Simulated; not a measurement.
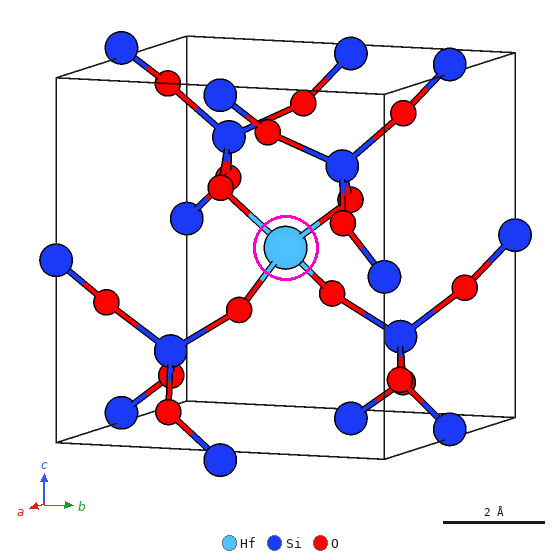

Drawn in the ball-and-stick manner and seen slightly off an axis. The supercell is drawn as a box. The host is SiO2, in a cell of 24 sites, and the cell is neutral. A ring marks the defect's site.

Where does the cell differ from the host, and how?

Hafnium on a silicon site (a substitutional impurity). It is bonded to four O in a tetrahedral arrangement at about 1.9 Å.

The atoms were relaxed in the host's cell with DFT PBEsol, scalar-relativistic, plane waves, PAW.

The PBEsol relaxation behind this (24 atoms in its input) needed 7.8 s on 8 threads of Arm Neoverse V2, with a peak memory of 0.56 GiB. The machine was shared, and the program was a development build.
